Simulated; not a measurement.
Consider MoWS4.

Input

```
crystal:
  lattice:
    - [3.1713962896, 0.0, 0.0]
    - [-1.5856981448, 2.7465097523, 0.0]
    - [0.0, 0.0, 12.463663756]
  atoms:
    - { symbol: Mo, position: [0.3333333333, 0.6666666667, 0.050934165] }
    - { symbol: W, position: [0.6666666667, 0.3333333333, 0.550934165] }
    - { symbol: S, position: [0.3333333333, 0.6666666667, 0.6762777558] }
    - { symbol: S, position: [0.6666666667, 0.3333333333, -0.0739237856] }
    - { symbol: S, position: [0.6666666667, 0.3333333333, 0.1757921156] }
    - { symbol: S, position: [0.3333333333, 0.6666666667, 0.4255905742] }
kpoints:
  mp_grid: { grid: [12, 12, 2] }
  band_path:
    path:
      - [0.0, 0.0, 0.0]
      - [0.5, 0.0, 0.0]
      - [0.3333333333, 0.3333333333, 0.0]
      - [0.0, 0.0, 0.5]
      - [0.5, 0.0, 0.5]
      - [0.3333333333, 0.3333333333, 0.5]
    npoints: 1
hamiltonian:
  xc: r2scan
scf:
  occupations: { method: fixed }
  n_extra_bands: 5
output:
  forces: true
  stress: true
  eigenvalues: true
  write_density: true
  write_potential: true
  elf: true
  volumetric_format: npy
```

Command:

```sh
dft run input.yaml --threads 4 --pin off --max-ram 4608MiB --backend cpu --events-out ev --progress --plain --runs-dir out
```

Below, planes, directions and counts refer to the conventional cell (a = 3.17 Å, b = 3.17 Å, c = 12.46 Å, α = 90.00°, β = 90.00°, γ = 120.00°).

Space group P-6m2; a cell that goes back to a database of computed crystals (as listed there, or changed since), not necessarily the ambient phase; started from the database structure prototype, which need not be the ambient phase; computed without spin polarisation.

These are results of an electronic-structure code, DFT, r2SCAN, plane waves, PAW, not measurements.

Q: Predict the valence pseudo-density and electron localisation function between the atoms.

A: Mo–S (2.40 Å): ρ at the midpoint is about 0.62 e/Å³; the ELF peaks at about 0.85 in the valence shell of S, 0.8 Å from its nucleus, and is about 0.45 at the midpoint.
W–S (2.41 Å): ρ is about 0.64 e/Å³ halfway; the ELF peaks at about 0.85 in the valence shell of S, 0.8 Å from its nucleus, and is about 0.50 at the midpoint.

Q: Metal or insulator at this level of theory?

A: It is gapped, with a Kohn–Sham gap of 0.99 eV at the computed k-points (the band edges may lie off the mesh, which would make the gap smaller).

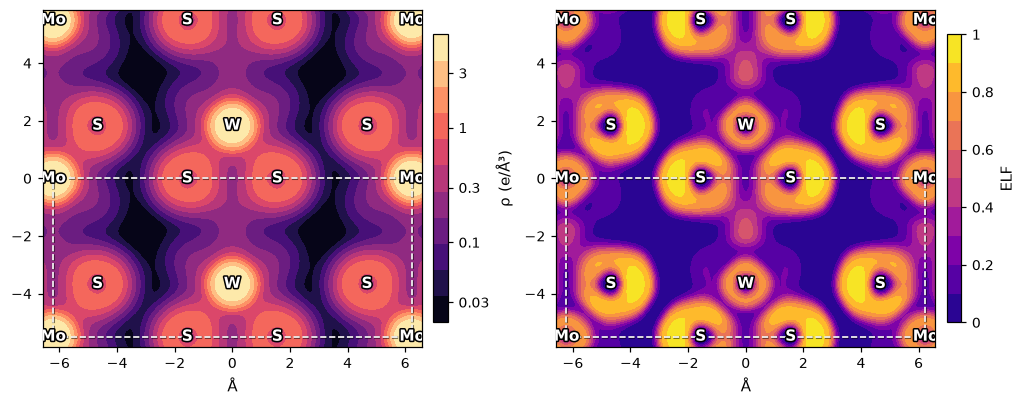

Computed valence pseudo-density and electron localisation function on the (110) plane of the conventional cell, in this order. 

Core electrons are frozen (PAW), and the valence fields are smoothed inside the atomic spheres.

Cost: the r2SCAN single point behind this (6 atoms in its input) needed 11 s (wall time) on 4 threads of Arm Neoverse V1, with a peak memory of 0.64 GiB. The host was shared, so the time is rough. The program was a development build.
